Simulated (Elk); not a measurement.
A periodic structure is given below.

```cif
data_structure
_symmetry_space_group_name_H-M 'C m'
_symmetry_Int_Tables_number 8
_cell_length_a 7.1160
_cell_length_b 3.7332
_cell_length_c 3.7332
_cell_angle_alpha 90.000
_cell_angle_beta 121.643
_cell_angle_gamma 90.000
_cell_volume 84.43
loop_
_atom_site_label
_atom_site_type_symbol
_atom_site_symmetry_multiplicity
_atom_site_Wyckoff_symbol
_atom_site_fract_x
_atom_site_fract_y
_atom_site_fract_z
_atom_site_occupancy
Ge1 Ge 2 a 0.50195 0.50000 0.00195 1
As1 As 2 a 0.58405 0.00000 0.55727 1
```

Q: Work out the structure from the coordinates.

A: It has the composition GeAs. Symmetry: Cm (No. 8), base-centred monoclinic lattice. With Z = 2, the cell contains 2 Ge, 2 As. The neighbours of Ge are five As at 2.53 to 2.76 Å. Each As atom has five Ge at 2.53 to 2.76 Å around it. The bonds build a three-dimensional framework.

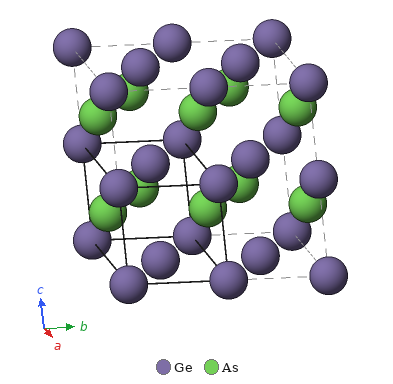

View slightly off an axis, drawn as a spheres-only model. Solid lines give the conventional unit cell, repeated here 1×2×2 times. Colours: germanium purple, arsenic green.

Origin of the cell: a structure listed in the Materials Project. The cell was then strained or its atoms displaced on purpose. It was the input of a calculation with Elk.

Run time: the Elk run behind this (2 atoms in its input) took 9.9 min of wall time on one thread (processor not recorded).
